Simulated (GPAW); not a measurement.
**AlAs: density, localisation and related maps**

Input

```
from ase.dft.bandgap import bandgap
from ase.io import read, write
from ase.units import Bohr, GPa
from gpaw import GPAW, PW
from gpaw.elf import elf_from_dft_calculation

atoms = read('AlAs.xyz')

calc = GPAW(mode=PW(600),
            xc='PBE',
            kpts={'size': (8, 8, 8), 'gamma': True},
            occupations={'name': 'methfessel-paxton', 'order': 0, 'width': 0.026000000000000002},
            nbands=11,
            convergence={'density': 1e-05, 'energy': 1e-05},
            maxiter=150,
            txt='gpaw.txt')
atoms.calc = calc
energy = atoms.get_potential_energy()
forces = atoms.get_forces()
stress = atoms.get_stress()
calc.write('gs.gpw')
write('result.traj', atoms)
print(f'Energy: {energy:.6f} eV')
print('Forces (eV/A):')
print(forces.round(4))
print('Stress (GPa):', (stress / GPa).round(3))
print('Fermi level:', round(calc.get_fermi_level(), 4), 'eV')
print(f'Gap: {bandgap(calc)[0]:.4f} eV, direct: {bandgap(calc, direct=True)[0]:.4f} eV')

# fields on the real-space grid
write('density.cube', atoms, data=calc.get_pseudo_density() * Bohr**3)
write('potential.cube', atoms, data=calc.get_electrostatic_potential())
write('elf.cube', atoms, data=elf_from_dft_calculation(calc).data)
```

Launched as:

```sh
OMP_NUM_THREADS=1 python run.py
```

Below, planes, directions and counts refer to the conventional cell (a = 5.66 Å, b = 5.66 Å, c = 5.66 Å, α = 90.00°, β = 90.00°, γ = 90.00°).

Space group F-43m; computed pressure about 3 GPa in this cell.

Computed with Kohn-Sham DFT of a periodic cell, PBE, GPAW PAW data sets (gpaw-data 1.2.1) in GPAW.

The density is the valence pseudo-density of a PAW calculation; it isn't the true density close to the nuclei.

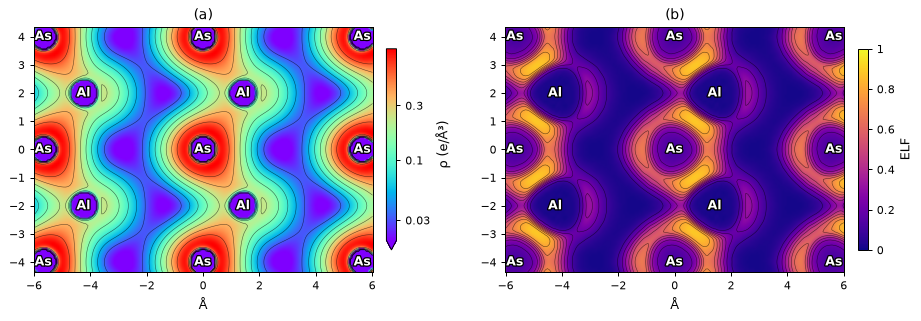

Figure 1. (a) valence charge density (pseudo); (b) electron localisation function on the (110) plane of the conventional cell.

Read the bonding off the picture.

Answer. The section cuts through As and Al sites.
Al–As (2.45 Å): the density is about 0.48 e/Å³ at the midpoint; the ELF peaks at about 0.90 between the atoms; a shared electron pair.
Between the atoms the lowest density in this plane is 0.02 e/Å³.

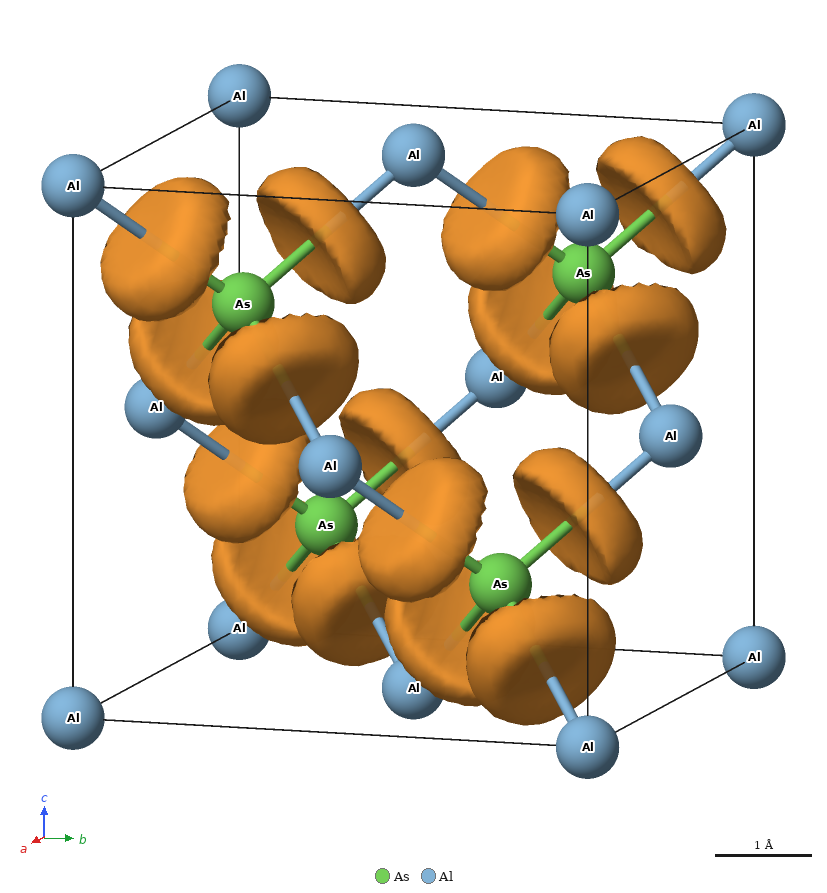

Figure 2. Isosurface of the electron localisation function at 0.7 (orange), seen slightly off an axis. Core shells and regions of very low density are left out. Sticks mark near contacts.

What do the ELF domains correspond to?

Answer. At this value the surface marks out 16 regions between bonded Al–As atoms (shared pairs), counted in one cell of 8 atoms. Any copies at cell faces, edges or corners count once.

Does the calculation make it a metal, or give it a gap?

Answer. It is gapped, with a Kohn–Sham gap of 1.4 eV on the k-point mesh (the band edges may lie off the mesh, which would make the gap smaller).

The PBE single point behind this (2 atoms in its input) took 10 s on one thread of Arm Neoverse V1. The host was shared with other jobs, which can slow a run.
